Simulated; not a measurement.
# Run report: NiSb, geometry relaxation

NiSb (P6₃/mmc, 4 atoms in the cell), computed with DFT PBE, scalar-relativistic, plane waves, PAW, no spin polarisation.

The structure derives from an entry of the Crystallography Open Database. It belongs to a series of runs on one base structure; here: volume × 0.97, shape and atoms relaxed.

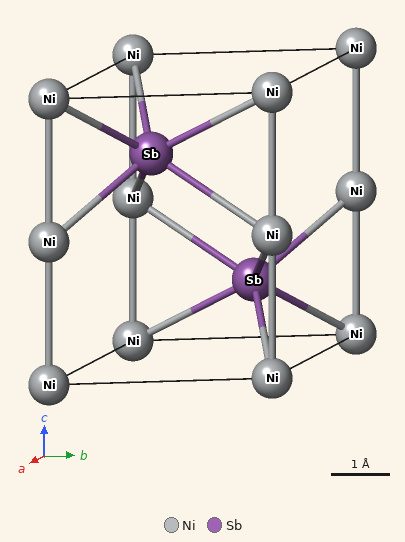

Fig. 1: The input geometry (ball-and-stick view of the cell of the calculation, seen slightly off an axis). Near neighbours in the crystal (not all of them lie inside the picture): Ni has 2 Ni at 2.55 Å and 6 Sb at 2.61 Å; Sb has 6 Ni at 2.61 Å.

### Results in brief

| quantity | value |
| --- | --- |
| outcome | converged |
| space group (tolerance 0.01 Å) | P6₃/mmc (194) |
| electrons treated | 66 |
| free energy | −24649.4372 eV |
| Fermi energy | 15.325 eV |
| gap on the k-point mesh | none (metallic) |
| pressure | 3.68 GPa |
| final volume | 68.47 Å³ |
| largest force (length of the vector) at the end | under 0.001 eV/Å |
| final cell | a = 3.936 Å, b = 3.936 Å, c = 5.105 Å, α = 90.00°, β = 90.00°, γ = 120.00° |
| hardware | 1 thread of Intel Xeon @ 2.50GHz (Skylake/Cascade Lake), 189 GiB of memory available, shared host |
| wall time | 64 s |
| peak memory | 0.52 GiB |

### Remarks

The run has no spin polarisation, so a magnetic state may lie lower.

### The input
```yaml
crystal:
  lattice:
    - [3.9355007879, 0.0, 0.0]
    - [-1.9677503939, 3.4082436589, 0.0]
    - [0.0, 0.0, 5.104755979]
  atoms:
    - { symbol: Ni, position: [0.0, 0.0, 0.0] }
    - { symbol: Ni, position: [0.0, 0.0, 0.5] }
    - { symbol: Sb, position: [0.3333333333, 0.6666666667, 0.25] }
    - { symbol: Sb, position: [0.6666666667, 0.3333333333, 0.75] }
basis:
  ecutwfc: 420
kpoints:
  mp_grid: { grid: [12, 12, 8] }
hamiltonian:
  xc: pbe
scf:
  occupations: { method: gaussian, width: 0.1 }
output:
  forces: true
  stress: true
  eigenvalues: true
  write_density: true
  write_potential: true
  elf: true
  volumetric_format: npy
relax:
  adjacent_minimum: "off"
  f_tol: 0.01
  max_steps: 30
  cell: { stress_tol: 0.1, fix: [volume] }
```

Launched with:
```bash
dft run input.yaml --threads 1 --pin off --max-ram 2560MiB --backend cpu --events-out ev --progress --plain --runs-dir out
```

### The program's output
```
Engine: dft, x86_64-unknown-linux-gnu
Pseudopotentials: kind: paw
Pseudopotential: Ni, paw, valence charge 18, recommended cutoff 420 eV (normal), Ni.paw
Pseudopotential: Sb, paw, valence charge 15, recommended cutoff 420 eV (normal), Sb.paw
Functional definition: PBE
  parameter kappa = 0.804
  parameter beta = 0.06672455060314922
  exchange = pbe_x(kappa = kappa, mu = beta*pi^2/3)
  correlation = pbe_c(beta = beta)
Crystal: 4 atoms, lattice volume = 68.471 Å³
Basis set: ecut = 420 eV, 1373 PW (Γ), exchange–correlation on 54×54×72 points (8 copies of the dense FFT grid, shifted against one another)
Bands: 40, of which v1, the nominal top of the filled ones, is band 33 counted from 1 (32 counted from 0)
Symmetry: 24 space group operations
Space group: P63/mmc (ITA 194), of the structure as read, at distance tolerance 4.1e-5 Å
k-points: 95 of 1152
Non-local potential: Ni, projectors of the file, l = 0: 3, l = 1: 2, l = 2: 3, l = 3: 1
Non-local potential: Sb, projectors of the file, l = 0: 2, l = 1: 2, l = 2: 2, l = 3: 2
PAW form: soft (Blöchl's): semilocal exchange-correlation on the pseudo side does not see the compensation charge
PAW one-centre angular grid: Ni, 590 points (default); XC on 64 Gauss nodes
PAW one-centre angular grid: Sb, 590 points (default); XC on 64 Gauss nodes
Initial density: superposition of atomic densities (neutral atoms: chi_scale 0, normalization atom), corrected by the library's trained network
Initial wavefunctions: pseudopotential atomic-orbital guess
Functional: x = pbe(κ = 0.804, μ = 0.2195149727645171), c = pbe(β = 0.06672455060314922)
SCF iter   1: F=—  HF=-24649.438475 eV  |F-HF|=—  |Δ(HF+E_count)|=         —  Δρ=5.67e-3  dr2=1.29e-2  ethr=1.77e-3  ⟨swp⟩=6.5  Hψ=15027  notcnv=0  defer=4
preconditioner: auto → Kerker (q_TF=auto, 2.712 Å⁻¹)  [metal: Δε(μ)=0.041 eV  Ē_g=18.156 eV  σ=0.100 eV  W_gap=0.22  n_scr=22 (ndim 8)  ℏωp=31.7 eV  f_vac=0.006  D(μ)=1.54/eV (n_scr^D=8)]
SCF iter   2: F=—  HF=-24649.437318 eV  |F-HF|=—  |Δ(HF+E_count)|=   1.16e-3  Δρ=1.90e-3  dr2=1.67e-3  ethr=1.95e-5  ⟨swp⟩=2.0  Hψ=6153  notcnv=0  defer=11
SCF iter   3: F=—  HF=-24649.437214 eV  |F-HF|=—  |Δ(HF+E_count)|=   1.03e-4  Δρ=7.04e-4  dr2=3.86e-4  ethr=2.53e-6  ⟨swp⟩=1.1  Hψ=3648  notcnv=0  defer=11
SCF iter   4: F=—  HF=-24649.437199 eV  |F-HF|=—  |Δ(HF+E_count)|=   1.50e-5  Δρ=1.44e-4  dr2=1.96e-5  ethr=5.85e-7  ⟨swp⟩=1.5  Hψ=3853  notcnv=0  defer=11
SCF iter   5: F=—  HF=-24649.437191 eV  |F-HF|=—  |Δ(HF+E_count)|=   8.37e-6  Δρ=4.87e-5  dr2=1.03e-6  ethr=2.97e-8  ⟨swp⟩=2.0  Hψ=5114  notcnv=0  defer=11
SCF iter   6: F=—  HF=-24649.437191 eV  |F-HF|=—  |Δ(HF+E_count)|=   1.02e-7  Δρ=1.12e-5  dr2=1.09e-7  ethr=1.52e-10  ⟨swp⟩=12.6  Hψ=29059  notcnv=0
SCF iter   7: F=-24649.437191 eV  HF=-24649.437191 eV  |F-HF|=3.02e-9  |Δ(HF+E_count)|=   9.16e-9  Δρ=2.90e-6  dr2=4.21e-9  ethr=1.52e-10  ⟨swp⟩=8.2  Hψ=23194  notcnv=0
SCF 1 converged in 7 iterations: F = -24649.437191 eV  dr2 = 4.21e-9
  greatest PAW one-centre occupation: 1.001 electrons in one spin orbital (limit 2), on the Ni atom at site 0 (counted from 0), in its partial waves of l = 1
relax step   1: F+E_penalty+E_count = -24649.43719096 eV  Δ(F+E_penalty+E_count) = +0.000e0 eV  max|allowed force component| = 2.602e-17 eV/Å  Δτ_max = 0.0000 Å  P = +3.683 GPa  Ω = 68.471 Å³  fix = [volume]  reactions: volume +3.683 GPa  (7 SCF iters, dr2 threshold 1.00e-7 eV, accepted)
Initial density: handed on by an earlier stage of this run
Initial wavefunctions: pseudopotential atomic-orbital guess (no wavefunctions were taken with the density)
iter 1 solved again at ethr=1.17e-7 eV; its pass at ethr=3.10e-3 eV (dr2=7.69e-5 eV) is discarded
SCF iter   1: F=—  HF=-24649.437200 eV  |F-HF|=—  |Δ(HF+E_count)|=         —  Δρ=2.97e-6  dr2=3.85e-9  ethr=1.17e-7  ⟨swp⟩=3.1  Hψ=25629  notcnv=0
eigensolver tolerance schedule: the retry pair's looser diagonalisation over-reported the residual by 19956.23 of it (diagonalisation noise at 3.00 of the residual, at the tolerance the schedule requests for it); recorded, not acted on — ethr = c·dr2/N_el stays at c = 1.0e-1
preconditioner: auto → Kerker (q_TF=auto, 2.712 Å⁻¹)  [metal: Δε(μ)=0.020 eV  Ē_g=18.153 eV  σ=0.100 eV  W_gap=0.11  n_scr=22 (ndim 8)  ℏωp=31.7 eV  f_vac=0.006  D(μ)=1.65/eV (n_scr^D=8)]
SCF iter   2: F=—  HF=-24649.437191 eV  |F-HF|=—  |Δ(HF+E_count)|=   9.17e-6  Δρ=1.35e-6  dr2=1.20e-9  ethr=5.84e-12  ⟨swp⟩=3.2  Hψ=9397  notcnv=0
SCF iter   3: F=—  HF=-24649.437191 eV  |F-HF|=—  |Δ(HF+E_count)|=  7.64e-10  Δρ=7.40e-7  dr2=4.35e-10  ethr=1.82e-12  ⟨swp⟩=2.0  Hψ=4334  notcnv=0
iter 4 did not close the SCF: its close was put off for the readings that it lacked (scf_convergence_deferred on its scf_iter line)
SCF iter   4: F=-24649.437191 eV  HF=-24649.437191 eV  |F-HF|=7.28e-12  |Δ(HF+E_count)|=  3.20e-10  Δρ=1.87e-7  dr2=3.73e-11  ethr=1.00e-12  ⟨swp⟩=2.0  Hψ=4518  notcnv=0
iter 5 did not close the SCF: its close was put off for the readings that it lacked (scf_convergence_deferred on its scf_iter line)
SCF iter   5: F=-24649.437191 eV  HF=-24649.437191 eV  |F-HF|=1.46e-11  |Δ(HF+E_count)|=  1.46e-11  Δρ=1.80e-7  dr2=2.31e-11  ethr=1.00e-12  ⟨swp⟩=1.0  Hψ=3800  notcnv=0
iter 6 did not close the SCF: its close was put off for the readings that it lacked (scf_convergence_deferred on its scf_iter line)
SCF iter   6: F=-24649.437191 eV  HF=-24649.437191 eV  |F-HF|=3.64e-12  |Δ(HF+E_count)|=    0.00e0  Δρ=3.18e-8  dr2=7.53e-13  ethr=1.00e-12  ⟨swp⟩=1.0  Hψ=3800  notcnv=0
iter 7 did not close the SCF: its close was put off for the readings that it lacked (scf_convergence_deferred on its scf_iter line)
SCF iter   7: F=-24649.437191 eV  HF=-24649.437191 eV  |F-HF|=3.64e-12  |Δ(HF+E_count)|=  3.64e-12  Δρ=1.64e-8  dr2=2.46e-13  ethr=1.00e-12  ⟨swp⟩=1.0  Hψ=3800  notcnv=0
SCF iter   8: F=-24649.437191 eV  HF=-24649.437191 eV  |F-HF|=0.00e0  |Δ(HF+E_count)|=  3.64e-12  Δρ=3.74e-9  dr2=1.01e-14  ethr=1.00e-12  ⟨swp⟩=3.1  Hψ=13180  notcnv=0
SCF 2 converged in 8 iterations: F = -24649.437191 eV  dr2 = 1.01e-14
  greatest PAW one-centre occupation: 1.001 electrons in one spin orbital (limit 2), on the Ni atom at site 1 (counted from 0), in its partial waves of l = 1
relax step   2: F+E_penalty+E_count = -24649.43719097 eV  Δ(F+E_penalty+E_count) = -4.111e-9 eV  max|allowed force component| = 2.197e-17 eV/Å  Δτ_max = 0.0000 Å  P = +3.683 GPa  Ω = 68.471 Å³  fix = [volume]  reactions: volume +3.683 GPa  stress off target by 1.60e-2 GPa on what of the cell is left free  SCF on the basis re-selected at this cell (its energy is not comparable with the rows above)  (8 SCF iters)
```

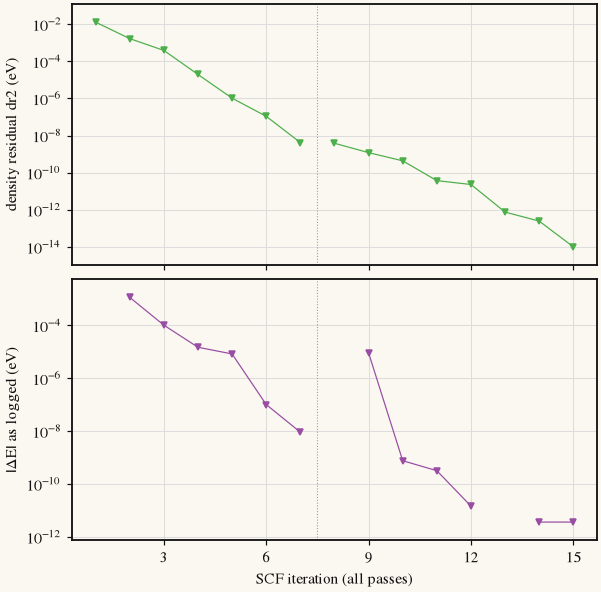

Fig. 2: Convergence of the self-consistent field: density residual dr2 and size of the energy change against the SCF iteration. The dotted lines part the SCF passes of the relaxation: geometry steps, rejected trials and re-solves on a re-selected basis. The passes take 7 and 8 iterations.

```
basis re-selected at this cell: Δ(F+E_penalty+E_count) = -4.111e-9 eV, ΔP = -0.000 GPa vs the last step (what re-selecting the basis moved, of the pressure what is left beyond the Pulay correction that the steps carried, after the strain that the cell walked since its last selection, with what the two solves' SCF thresholds leave and, on support functions, any second-order correction that the steps lacked; it is no measure of the basis error at this ecutwfc). This SCF's stress stands 1.60e-2 GPa from its target on what of the cell is left free (relax.cell.stress_tol is 1.00e-1 GPa) and its largest allowed force component is 2.20e-17 eV/Å (relax.f_tol is 1.00e-2 eV/Å): within both
SCF converged after 8 iterations
Free energy (F): -24649.437191 eV
Harris-Foulkes:  -24649.437191 eV  (|F-HF|=0.00e0)
Internal energy: -24649.428928 eV  (E = F + TS)
E sigma→0 (E₀):  -24649.433059 eV
Entropy (-TS):   -0.008263 eV (-2.066 meV/atom)
Fermi energy:    15.325179 eV
--- Per-component energies (eV) ---
  E_band       = -862.390413
  E_kinetic    = 988.275270
  E_local      = -11081.918579  (includes V_loc(G=0)·N_el)
  E_nonlocal   = 2007.500920
  E_hartree    = 4850.323330
  E_xc         = -448.556234
  E_vxc        = -414.299097  (∫ρ·V_xc dr)
  E_paw        = -12423.002057  (= ΣΔE_a)
  E_vpaw       = -2062.596577  (= ΣTr[D̂ρ^β])
  E_aug_tail   = 0.000984  (compensation charges beyond the density's cutoff)
  E_ewald      = -8542.052562
  E_smearing   = -0.008263  (= −TS)
  E_closure    = 0.000000  (closes the sum)
  Σ components = -24649.437191   (vs F -24649.437191, Δ=0.00e0)
--- Forces (eV/Å), atoms counted from 1 ---
  atom   1  Ni    -0.00000000     0.00000000    -0.00000000
  atom   2  Ni     0.00000000     0.00000000     0.00000000
  atom   3  Sb     0.00000000    -0.00000000     0.00000000
  atom   4  Sb    -0.00000000     0.00000000     0.00000000
  max |Σ_I F_I| component: 9.25e-18 eV/Å
--- Stress (GPa, compression-positive) ---
        3.690642      -0.000000       0.000000
       -0.000000       3.690642       0.000000
        0.000000       0.000000       3.666699
  P = ⅓ Tr σ = 3.6827 GPa (36.827 kbar)
--- Band table (eV; the first three rows and the last of 95) ---
  k-point 0: bands = ["-87.9853", "-87.9772", "-48.4248", "-48.4248", "-48.4163", "-48.4163", "-48.4054", "-48.3151", "-13.9773", "-13.9773", "-13.9582", "-13.9408", "-13.9197", "-13.9197", "-13.9196", "-13.9196", "-13.9164", "-13.9164", "2.2915", "6.8933", "9.0496", "11.3514", "11.3514", "12.1203", "12.7211", "12.7211", "13.1970", "13.1970", "13.9915", "13.9915", "15.3103", "15.8484", "15.8484", "17.7756", "17.7756", "18.4018", "19.3480", "20.5690", "21.7598", "21.7598"]
  k-point 1: bands = ["-87.9850", "-87.9775", "-48.4245", "-48.4245", "-48.4167", "-48.4167", "-48.4020", "-48.3185", "-13.9761", "-13.9761", "-13.9575", "-13.9414", "-13.9273", "-13.9273", "-13.9185", "-13.9185", "-13.9111", "-13.9111", "2.3814", "6.3332", "9.6992", "11.4049", "11.4049", "12.1757", "12.7560", "12.7560", "13.1067", "13.1067", "13.8798", "13.8798", "15.2257", "16.0376", "16.0376", "17.7687", "17.7687", "18.5633", "18.8619", "20.7169", "21.5648", "21.5648"]
  k-point 2: bands = ["-87.9841", "-87.9784", "-48.4236", "-48.4236", "-48.4176", "-48.4176", "-48.3922", "-48.3283", "-13.9726", "-13.9726", "-13.9554", "-13.9431", "-13.9376", "-13.9376", "-13.9155", "-13.9155", "-13.9073", "-13.9073", "2.6502", "5.3852", "10.8724", "11.5618", "11.5618", "12.3242", "12.8517", "12.8517", "12.8572", "12.8572", "13.6575", "13.6575", "15.0525", "16.4718", "16.4718", "17.7332", "17.7332", "17.8305", "19.0179", "20.9082", "21.2008", "21.2008"]
  k-point 94: bands = ["-87.9812", "-87.9812", "-48.4209", "-48.4209", "-48.4208", "-48.4208", "-48.3603", "-48.3603", "-13.9677", "-13.9677", "-13.9514", "-13.9514", "-13.9231", "-13.9231", "-13.9112", "-13.9112", "-13.9111", "-13.9111", "5.7297", "5.7297", "9.6970", "9.6970", "10.1675", "10.1675", "12.5503", "12.5503", "13.2379", "13.2379", "13.3002", "13.3002", "13.9000", "13.9000", "14.0238", "14.0238", "19.6025", "19.6025", "22.7154", "22.7154", "23.1497", "23.1497"]
--- Relaxed structure (1 steps of the walk, 1 accepted, 1 SCFs on fresh bases) ---
  F+E_penalty+E_count = -24649.43719097 eV   max|allowed force component| = 2.197e-17 eV/Å   (the final SCF, on the basis selected at the relaxed cell)
  cell:  # Å, volume = 68.4708 Å³
    - [3.93550078787975, -2.886751365183006e-11, 0.0]
    - [-1.967750393914875, 3.408243658931971, 0.0]
    - [0.0, 0.0, 5.104755979]
  atoms:
    - { symbol: Ni, position: [0.0, 0.0, 0.0] }
    - { symbol: Ni, position: [0.0, 0.0, 0.5] }
    - { symbol: Sb, position: [0.33333333333333337, 0.6666666666666669, 0.25] }
    - { symbol: Sb, position: [0.6666666666666667, 0.3333333333333333, 0.75] }
```

### Trajectory as extended XYZ (Å, eV, eV/Å), 2 frames, from step=1 to step=2
```
4
Lattice="3.9355 0.0000 0.0000 -1.9678 3.4082 0.0000 0.0000 0.0000 5.1048" Properties=species:S:1:pos:R:3:forces:R:3 step=1 energy=-24649.43719 pressure_GPa=3.68
Ni    0.0000    0.0000    0.0000    0.0000   0.0000   0.0000
Ni    0.0000    0.0000    2.5524    0.0000   0.0000   0.0000
Sb    0.0000    2.2722    1.2762    0.0000   0.0000   0.0000
Sb    1.9678    1.1361    3.8286    0.0000   0.0000   0.0000
4
Lattice="3.9355 0.0000 0.0000 -1.9678 3.4082 0.0000 0.0000 0.0000 5.1048" Properties=species:S:1:pos:R:3:forces:R:3 step=2 energy=-24649.43719 pressure_GPa=3.68
Ni    0.0000    0.0000    0.0000    0.0000   0.0000   0.0000
Ni    0.0000    0.0000    2.5524    0.0000   0.0000   0.0000
Sb    0.0000    2.2722    1.2762    0.0000   0.0000   0.0000
Sb    1.9678    1.1361    3.8286    0.0000   0.0000   0.0000
```

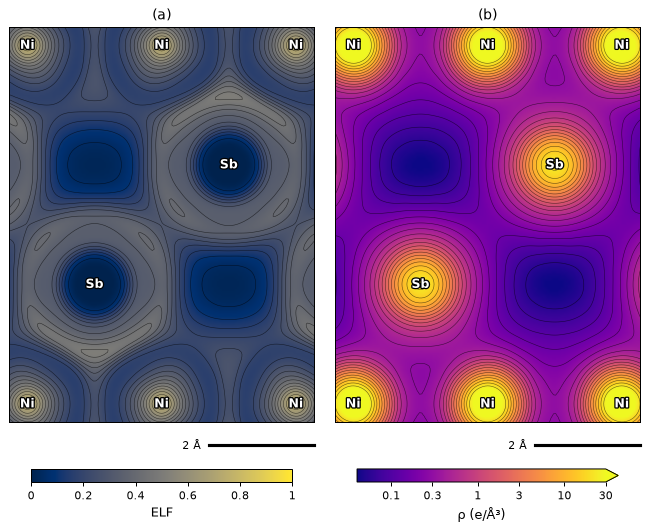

Fig. 3: (a) ELF; (b) valence pseudo-density on the (110) plane of the conventional cell. Ni–Ni (2.55 Å): ρ at the midpoint is about 0.3 e/Å³; the ELF is about 0.25 at the midpoint (no localised pair between them). Away from the nuclei the density in this plane falls to 0.04 e/Å³ at its lowest. The strong features right at Ni lie inside the PAW spheres (semicore, d or f shells) and say nothing about bonding. The fields are those of the smooth PAW valence density.

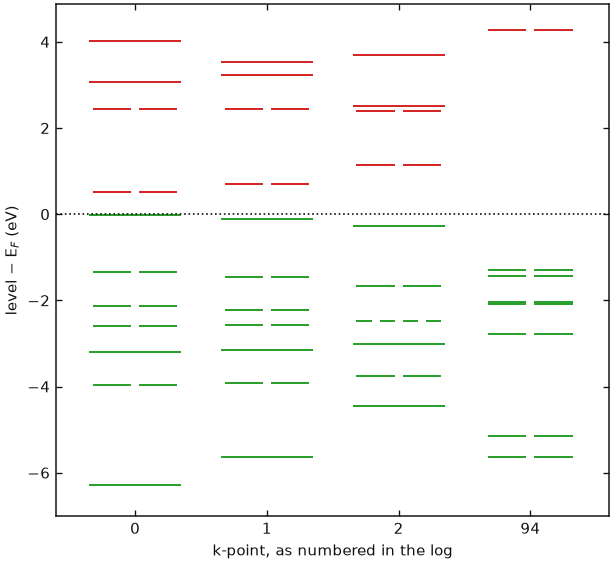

Fig. 4: Kohn–Sham levels near the Fermi level (dotted) at the few k-points that the log prints; levels within 0.02 eV of each other stand side by side. The system is metallic on the full mesh.
